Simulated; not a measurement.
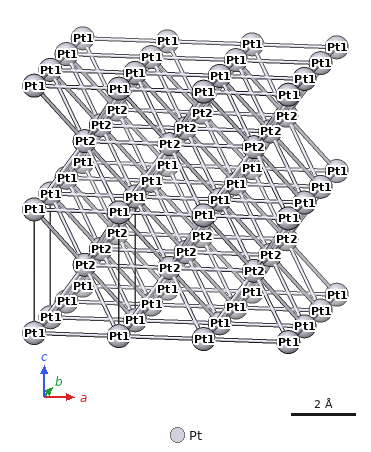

This is the input geometry for a relaxation of solid Pt (set up in I4/mmm). A ball-and-stick model of the cell of the calculation, repeated 3 × 3 × 2 with one cell outlined, seen slightly off an axis.

Case: biaxial strain in the a-b plane of -2.0 %; c and atoms relaxed.

The calculation used DFT PBEsol, scalar-relativistic, plane waves, PAW.

The input:
```yaml
crystal:
  lattice:
    - [1.9198497384, 1.9198497384, 0.0]
    - [-1.9198497384, 1.9198497384, 0.0]
    - [0.0, 0.0, 3.965077419]
  atoms:
    - { symbol: Pt, position: [0.0, 0.0, 0.0] }
    - { symbol: Pt, position: [0.5, 0.5, 0.5] }
basis:
  ecutwfc: 420
kpoints:
  mp_grid: { grid: [18, 18, 14] }
hamiltonian:
  xc: pbesol
scf:
  occupations: { method: gaussian, width: 0.1 }
output:
  forces: true
  stress: true
  eigenvalues: true
relax:
  adjacent_minimum: "off"
  f_tol: 0.008
  max_steps: 40
  cell: { stress_tol: 0.015, fix: [a, b, gamma] }
```

Launched with:
```bash
dft run input.yaml --threads 1 --pin off --max-ram 2560MiB --backend cpu --events-out ev --progress --plain --runs-dir out
```

### What does the optimiser find from here?

After 3 accepted moves (4 points after the start) the energy has fallen by 8.6 meV per cell of the calculation. All forces vanish by symmetry, so only the cell relaxes. The pressure goes from 8.96 to 4.13 GPa. The SCF was repeated once at an unchanged geometry on a basis and grid sized afresh for the cell, which shifted the energy by 0.2 meV per cell of the calculation at most. No atom moves by more than 0.005 Å relative to the cell. The drawn cell changes as follows: a = b unchanged at 2.715 Å, c 3.965 → 4.027 Å (+1.6 %); the volume changes by +1.6 %. Some distances before and after: Pt1–Pt2 2.760 → 2.782 Å. The space group stays I4/mmm (No. 139). The run took 72 s on 1 thread of Arm Neoverse V1 (shared host), peak memory 0.48 GiB.

The end point in the same view:

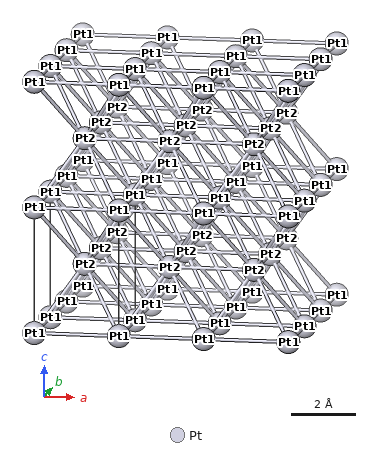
